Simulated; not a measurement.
System: NbRu, space group Pm-3m (No. 221).

Structure:
```
Nb Ru
1.0
     3.18400    0.00000    0.00000
     0.00000    3.18400    0.00000
     0.00000    0.00000    3.18400
Nb Ru
1 1
Direct
  0.00000 0.00000 0.00000
  0.50000 0.50000 0.50000
```

Computed with an electronic-structure code: periodic Kohn-Sham DFT of a crystal at fixed atoms, scaled to the stated factor times the given cell; pressure positive in compression. Level: PBE.

method frozen-core PAW; relativity scalar; k mesh 10×10×10; occupations Fermi–Dirac; smearing width 0.05 eV; wave cutoff 420 eV; PAW set soft_2.

V(given) is 16.14 Å³/atom.

What does the calculation give for the pressure against V/V(given)? The V/V(given) takes the values 0.950, 0.975, 1.000, 1.025, 1.050.

The pressure falls from 10.7 GPa at V/V(given) 0.950 to −12.0 GPa at 1.050, and changes sign near 0.991. The volume at zero pressure from a fit of the pressures is 16 Å³/atom. The bulk modulus from that fit is 234 GPa.

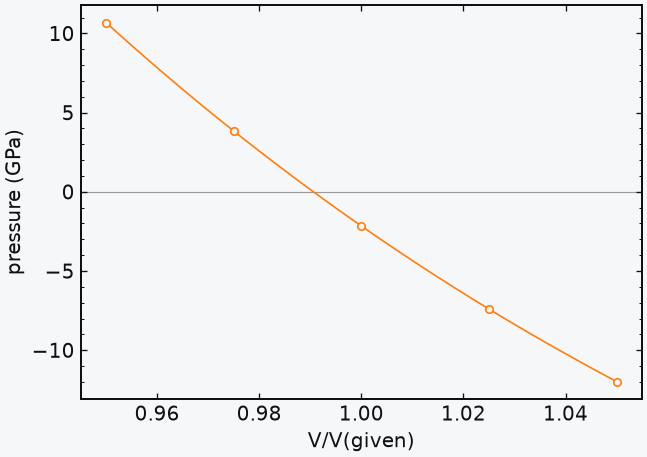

Run times: 5 timed runs behind this (inputs of 2 atoms) needed 2 to 11 s of wall time each (median 2.1 s), on one thread (processor not recorded). The program was a development build.
